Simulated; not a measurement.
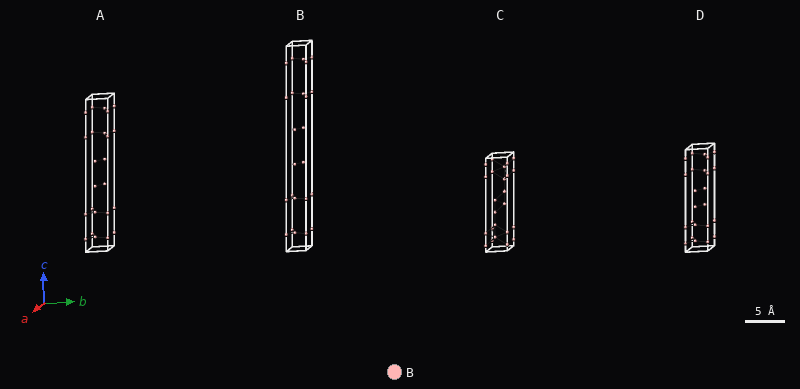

4 geometries from one relaxation of solid B (a generated structure, set up in R-3m) (coarse preliminary run), in shuffled order. Style: ball-and-stick. Shown: the conventional cell (3 times the calculation's cell), slightly off an axis. Lengths and directions refer to the drawn axes.

Case: C → B on all its sites, cell and atoms relaxed.

Level of theory: DFT PBE, scalar-relativistic, plane waves, PAW. (plane-wave cutoff 420 eV; k-point mesh 12 × 12 × 12; occupations gaussian; smearing width 0.1 eV; no spin polarisation; cell and atoms relaxed; force threshold 0.05 eV/Å; at most 60 steps)

Order the frames from highest to lowest energy.

B, A, D, C. They are steps 0, 10, 15, 28, at +6.376 eV per cell of the calculation, +4.248 eV per cell of the calculation, +2.853 eV per cell of the calculation relative to the last. The energy falls by 6.376 eV per cell of the calculation in 25 accepted moves (28 points after the start). The largest force component goes from 0.0022 to 0.0064 eV/Å. The pressure goes from 38.81 to 0.02 GPa. The line search rejected the trial step at point 24 of the run, counted from 0. At 2 points the geometry stayed and the basis and grid were re-selected for the new cell (energy shift of 7.8 meV per cell of the calculation at most each time). The largest moves relative to the cell, 0.66 Å, are those of B atoms. Cell: a = b 2.622 → 2.852 Å (+8.8 %), c 27.345 → 12.471 Å (−54.4 %). Volume −46.0 %. Near-neighbour distances that change, for instance: B–B 4.849 → 1.825 Å, B–B 4.606 → 1.645 Å, B–B 4.508 → 1.655 Å, B–B 1.514 → 1.856 Å. New bonds form: B–B (4.51 → 1.65 Å), B–B (4.61 → 1.64 Å), B–B (4.85 → 1.83 Å). Among the angles between lasting bonds that change: B–B–B 120.0° → 100.4°. The space group stays R-3m (No. 166). The run took 2.6 min on 1 thread of Arm Neoverse V2 (shared host), peak memory 0.35 GiB.
